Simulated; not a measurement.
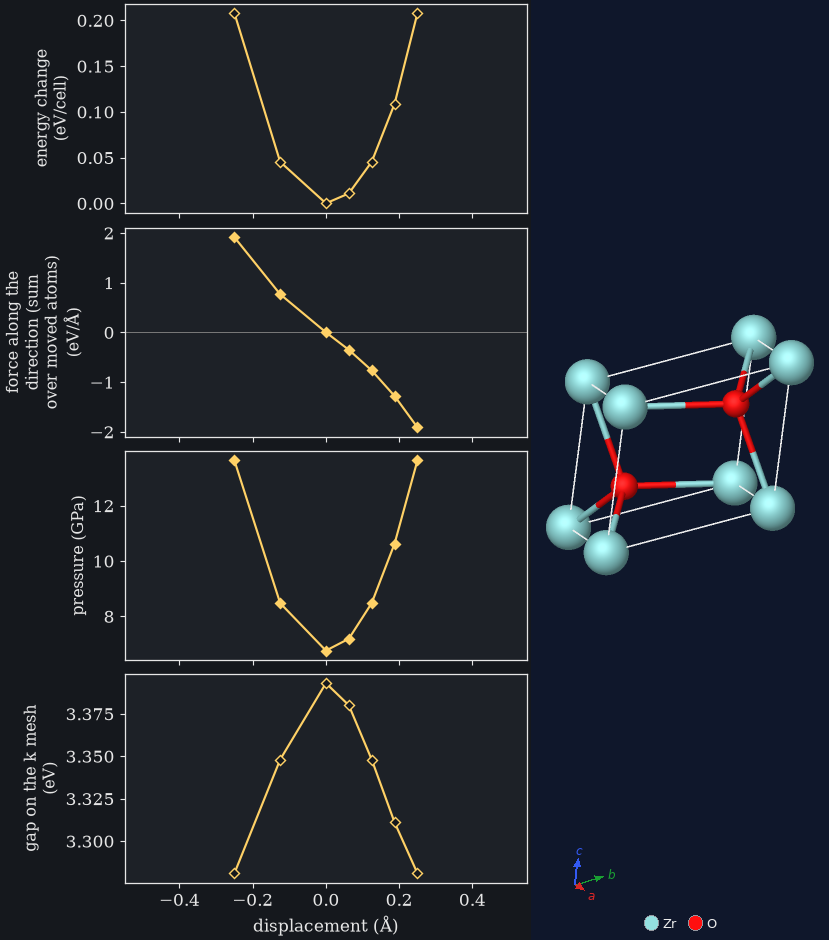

The plot gives the computed energy change, force along the direction (sum over moved atoms), pressure and gap on the k mesh against displacement for ZrO₂, space group Fm-3m (No. 225). The cell is drawn beside the plot.

Starting cell:
```
CELL_PARAMETERS angstrom
0.00000 2.53500 2.53500
2.53500 0.00000 2.53500
2.53500 2.53500 0.00000
ATOMIC_POSITIONS crystal
Zr 0.00000 0.00000 0.00000
O 0.25000 0.25000 0.25000
O 0.75000 0.75000 0.75000
```

Computed with an electronic-structure code: all atoms of one element of a crystal moved along a line, all else fixed, by plane-wave density functional theory with PAW datasets, free energies less that of the undisturbed cell, pressure positive in compression; scalar-relativistic. Level: PBE, no spin polarisation.

wave cutoff 420 eV; k mesh 8×8×8; occupations Gaussian; smearing width 0.05 eV; k shift (0, 0, 0) (mesh steps); start as given; moved element O; direction (0, 0, −1) (Cartesian unit vector).

The points at displacement −0.375, −0.125, 0.25 and 0.5 follow from computed ones by symmetry.

The points at displacement −0.5000 Å, −0.3750 Å, 0.3125 Å, 0.3750 Å, 0.4375 Å and 0.5000 Å are left out of the plot. What values does the calculation give there?

```csv
displacement (Å),energy change (eV/cell),force along the direction (sum over moved atoms) (eV/Å),pressure (GPa),gap on the k mesh (eV)
-0.5000,1.09,5.3,33.8,2.694
-0.3750,0.54,3.5,22.2,3.030
0.3125,0.35,-2.7,17.5,3.252
0.3750,0.54,-3.5,22.2,3.030
0.4375,0.79,-4.4,27.6,2.841
0.5000,1.09,-5.3,33.8,2.694
```

Limits of the calculation: reference crystal is not relaxed.

Timing: 9 of the runs behind this (PBE single point; inputs of 3 atoms) needed 1.2 to 2.5 s of wall time each (median 1.8 s), on one thread of Intel Xeon Platinum 8488C (Sapphire Rapids) or Intel Xeon at 2.7 GHz. Launch command: `dft run input.yaml --threads 1 --pin off --max-ram 2560MiB --backend cpu --events-out ev --progress --plain --runs-dir out`. The hosts were shared, so the times are rough. The program was a development build.
